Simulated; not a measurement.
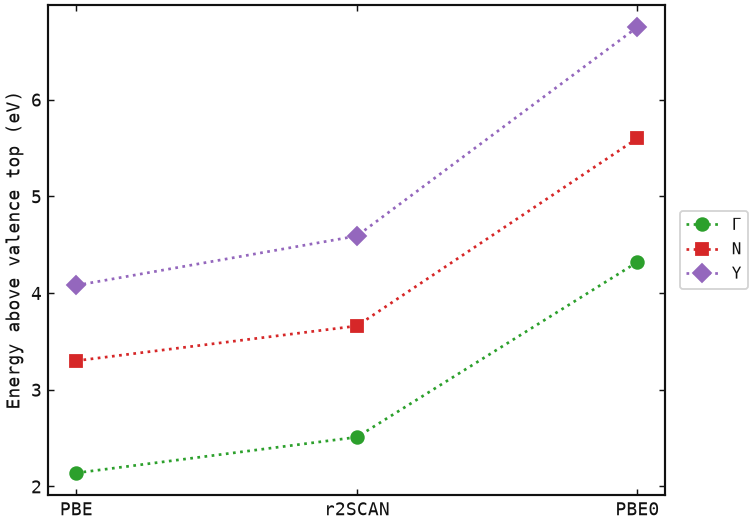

Lowest conduction level at each named k point, counted from the valence-band top at X, by several methods on one cell of K$_{2}$La$_{2}$Ti$_{3}$O$_{10}$, space group I4/mmm, 17 atoms in the primitive cell, relaxed with r2SCAN; a = 3.881 Å, c = 29.707 Å (tetragonal axes). All runs are without spin-orbit coupling and carry no moments. In reduced coordinates of the cell that was run, N is (0, 0.5, −0.5), Y is (−0.5, 0.5, −0.009) and X is (−0.5, 0.5, 0).

```csv
method,program,Γ (eV),N (eV),Y (eV)
PBE,unnamed code,2.14,3.30,4.08
r2SCAN,unnamed code,2.51,3.66,4.59
PBE0,unnamed code,4.32,5.60,6.75
```

**Estimate the HSE06 values. It was run as: HSE06, built-in PAW set, 6×6×6 k mesh, 420 eV cutoff, fixed occupations.**

HSE06 screens off the long-range part of PBE0's exact exchange, so it lies between PBE and PBE0, here 0.74 eV under PBE0 at Γ. HSE06 gives 3.58 eV at Γ, 4.84 eV at N and 5.98 eV at Y, which is +1.44 eV from PBE at Γ.

**Does HSE06 shift these levels rigidly from PBE?**

The shifts are +1.44 eV at Γ, +1.54 eV at N and +1.90 eV at Y, and at points that aren't plotted +1.90 eV (X), +1.44 eV (Z), +1.90 eV (P) and +1.54 eV (Σ): over the named points that both runs hold, a spread of 0.46 eV on a mean of 1.67 eV, so one shift describes them only roughly.

**How do the methods rank at Γ?**

From low to high: PBE 2.14, r2SCAN 2.51, HSE06 3.58, PBE0 4.32 eV.

Settings. PBE: built-in PAW set, 10×10×10 k mesh, 420 eV cutoff, Fermi-Dirac smearing of 0.02 eV. r2SCAN: built-in PAW set, 10×10×10 k mesh, 500 eV cutoff, fixed occupations. PBE0: built-in PAW set, 6×6×6 k mesh, 420 eV cutoff, fixed occupations.

The cell comes from a database of computed structures, and whether it is the stable form of this composition wasn't checked. r2SCAN, HSE06 and PBE0: the PAW data sets were made with another functional. PBE and r2SCAN: semilocal functionals put the empty 4f levels of La too low. LDA, GGA and most meta-GGA functionals understate gaps. In reduced coordinates of the cell that was run, X is (−0.5, 0.5, 0), Z is (0.5, 0.5, −0.5), P is (−0.25, 0.75, −0.25) and Σ is (−0.254, 0.254, −0.254).

Wall times with 17 atoms in the input: r2SCAN single point, 30 s; PBE band structure, 32 s; HSE06 single point, 14 min; PBE0 single point, 15 min. They ran on one NVIDIA H100 GPU, with 2 threads of AMD EPYC 7R13 (Zen 3). Each time covers all that its run computed. The hosts were shared with other jobs. The program was a development build.
